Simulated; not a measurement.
## MgO2: 5 runs along one coordinate

System: MgO2 (R-3m, 3 atoms in the cell).
Method: DFT PBEsol, scalar-relativistic, plane waves, PAW, no spin polarisation.

The 5 runs differ only in the geometry, by a strain of the cell at fixed fractional positions. Against run 3, the strain is εzz = η. The structure derives from a Materials Project entry.

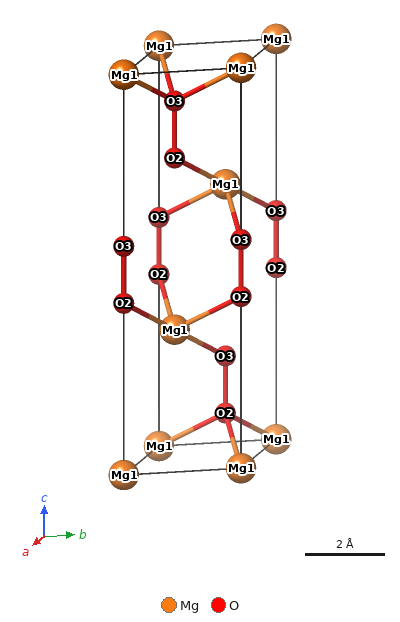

Figure 1. The structure of run 3 (ball-and-stick view of the cell 3 times as large as that of the calculation, set on its symmetry axes, seen slightly off an axis; atoms are numbered from 1 in the order of the input). An atom can appear more than once, as a periodic image.

## Input of run 3
```yaml
crystal:
  lattice:
    - [1.5245229652, 0.8801837444, 3.4939788749]
    - [-1.5245229652, 0.8801837444, 3.4939788749]
    - [0.0, -1.7603674887, 3.4939788749]
  atoms:
    - { symbol: Mg, position: [0.0, 0.0, 0.0] }
    - { symbol: O, position: [0.428786, 0.428786, 0.428786] }
    - { symbol: O, position: [0.571214, 0.571214, 0.571214] }
basis:
  ecutwfc: 420
kpoints:
  mp_grid: { grid: [12, 12, 12] }
hamiltonian:
  xc: pbesol
scf:
  occupations: { method: gaussian, width: 0.05 }
output:
  forces: true
  stress: true
  eigenvalues: true
```

Command:
```bash
dft run input.yaml --threads 1 --pin off --max-ram 2560MiB --backend cpu --events-out ev --progress --plain --runs-dir out
```

Lattice vectors (Å) and fractional positions of run 3:
```
   1.524523    0.880184    3.493979
  -1.524523    0.880184    3.493979
   0.000000   -1.760367    3.493979
Mg  0.000000  0.000000  0.000000
O   0.428786  0.428786  0.428786
O   0.571214  0.571214  0.571214
```

Run 4 differs from it as follows:
```diff
-    - [1.5245229652, 0.8801837444, 3.4939788749]
-    - [-1.5245229652, 0.8801837444, 3.4939788749]
-    - [0.0, -1.7603674887, 3.4939788749]
+    - [1.5245229652, 0.8801837444, 3.5813283468]
+    - [-1.5245229652, 0.8801837444, 3.5813283468]
+    - [0.0, -1.7603674887, 3.5813283468]
```

## Results, with one run withheld

| run | strain parameter η (%) | free energy per atom, from the lowest run given (meV) | pressure (GPa) | gap on the mesh (eV) |
| --- | --- | --- | --- | --- |
| 1 | −5.0000 | 33.26 | 20.88 | 3.25 |
| 2 | −2.5000 | 4.28 | 13.53 | 2.62 |
| 3 | 0.0000 | 0.00 | 7.38 | 2.05 |
| 4 | 2.5000 | ? | ? | ? |
| 5 | 5.0000 | 49.99 | −1.98 | 1.07 |

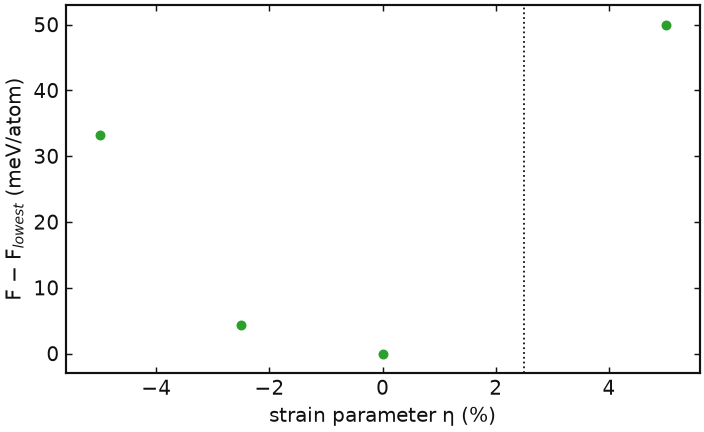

Figure 2. Free energy per atom of the runs given; the dotted line marks run 4.

Estimate the energy of run 4 from the others.

A quadratic polynomial in the coordinate, fitted to the 4 runs given, misses them by at most 1.13 meV per atom. With x = η + 0.6250, it reads F = −1.2677 − 0.38705 x + 1.6933 x² (meV per atom). At run 4 it gives 14.06 meV per atom, and the run itself gives 16.40. The fit has its minimum at η = −0.5107 %. The gap on the mesh goes, without turning, from 3.25 eV in run 1 to 1.07 eV in run 5; run 4 has 1.54 eV. These are gaps of this functional on this mesh, which can miss the band edges; they aren't the measured gap.

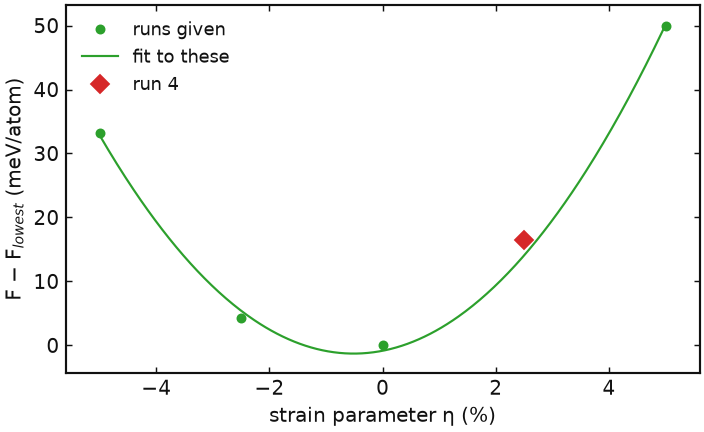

Figure 3. The fit and the withheld run.

## Output, shortened to warnings, some set-up lines, iterations and results (run 4)
```
Basis set: ecut = 420 eV, 569 PW (Γ), exchange–correlation on 54×54×54 points (8 copies of the dense FFT grid, shifted against one another)
Symmetry: 12 space group operations
k-points: 189 of 1728
Initial density: superposition of atomic densities (neutral atoms: chi_scale 0, normalization atom), corrected by the library's trained network
[...]
SCF iter   1: F=—  HF=-3033.530193 eV  |F-HF|=—  |Δ(HF+E_count)|=         —  Δρ=1.39e-2  dr2=4.65e-2  ethr=1.77e-3  ⟨swp⟩=5.3  Hψ=15326  notcnv=0
SCF iter   2: F=—  HF=-3033.516634 eV  |F-HF|=—  |Δ(HF+E_count)|=   1.36e-2  Δρ=4.90e-3  dr2=3.40e-3  ethr=2.11e-4  ⟨swp⟩=2.0  Hψ=6009  notcnv=0
SCF iter   3: F=—  HF=-3033.515596 eV  |F-HF|=—  |Δ(HF+E_count)|=   1.04e-3  Δρ=1.49e-3  dr2=1.76e-4  ethr=1.54e-5  ⟨swp⟩=2.0  Hψ=4350  notcnv=0
SCF iter   4: F=—  HF=-3033.515679 eV  |F-HF|=—  |Δ(HF+E_count)|=   8.28e-5  Δρ=2.09e-4  dr2=3.56e-6  ethr=8.00e-7  ⟨swp⟩=2.3  Hψ=4599  notcnv=0
SCF iter   5: F=—  HF=-3033.515697 eV  |F-HF|=—  |Δ(HF+E_count)|=   1.78e-5  Δρ=2.80e-5  dr2=1.21e-7  ethr=1.62e-8  ⟨swp⟩=2.4  Hψ=4324  notcnv=0
SCF iter   6: F=-3033.515697 eV  HF=-3033.515697 eV  |F-HF|=4.93e-9  |Δ(HF+E_count)|=   1.17e-8  Δρ=6.09e-6  dr2=4.72e-9  ethr=4.55e-10  ⟨swp⟩=4.6  Hψ=10096  notcnv=0
SCF 1 converged in 6 iterations: F = -3033.515697 eV  dr2 = 4.72e-9
SCF converged after 6 iterations
Free energy (F): -3033.515697 eV
Harris-Foulkes:  -3033.515697 eV  (|F-HF|=4.93e-9)
Internal energy: -3033.515697 eV  (E = F + TS)
E sigma→0 (E₀):  -3033.515697 eV
Fermi energy:    7.724026 eV
--- Per-component energies (eV) ---
  E_band       = -336.843472
  E_kinetic    = 426.205361
  E_local      = -2078.312623  (includes V_loc(G=0)·N_el)
  E_nonlocal   = 192.850404
  E_hartree    = 721.375345
  E_xc         = -174.940287
  E_vxc        = -224.925599  (∫ρ·V_xc dr)
  E_paw        = -584.340643  (= ΣΔE_a)
  E_vpaw       = -95.417471  (= ΣTr[D̂ρ^β])
  E_aug_tail   = 0.004794  (compensation charges beyond the density's cutoff)
  E_ewald      = -1536.487485
  E_core_change = 0.129438  (= ΣΔE_core)
  E_smearing   = -0.000000  (= −TS)
  E_closure    = -0.000000  (closes the sum)
  Σ components = -3033.515697   (vs F -3033.515697, Δ=0.00e0)
--- Forces (eV/Å), atoms counted from 1 ---
  atom   1  Mg     0.00000000     0.00000000    -0.00000000
  atom   2  O      0.00000000     0.00000000     1.49643011
  atom   3  O     -0.00000000    -0.00000000    -1.49643011
  max |Σ_I F_I| component: 2.22e-16 eV/Å
--- Stress (GPa, compression-positive) ---
       12.119098       0.000000       0.000000
        0.000000      12.119098      -0.000000
       -0.000000      -0.000000     -17.444924
  P = ⅓ Tr σ = 2.2644 GPa (22.644 kbar)
```

Run times: 5 timed runs behind this (PBEsol single point; inputs of 3 atoms) took 4.1 to 5.3 s of wall time each (median 4.3 s), on one thread of Intel Xeon Platinum 8259CL (Skylake/Cascade Lake). The hosts were shared, so the times are rough. The program was a development build.
